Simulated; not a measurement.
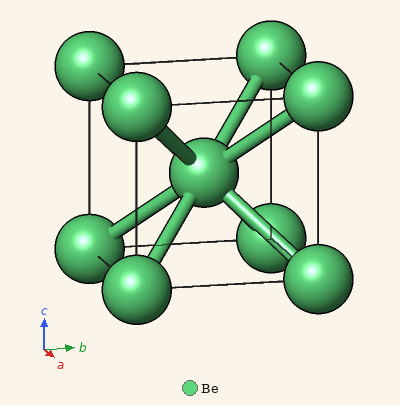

An orthographic ball-and-stick view of the structure, slightly off an axis. The wireframe shows the conventional unit cell.

Q: How many atoms does the box hold, once sharing is allowed for?

A: 2 (beryllium), counting shared atoms by their share.

Q: Name the structure type.

A: Body-centred cubic (W type).

Q: What surrounds each Be atom?

A: Eight Be in a cubic arrangement.

Provenance: a measured structure from the Crystallography Open Database, with elements exchanged, so it need not be a known form of the compound. The geometry comes from a coarse first relaxation with the program, DFT r2SCAN, scalar-relativistic, plane waves, PAW.

Timing: the r2SCAN cell relaxation behind this took 9.4 s on one thread of Arm Neoverse N1. The host was shared with other jobs. The program was a development build.
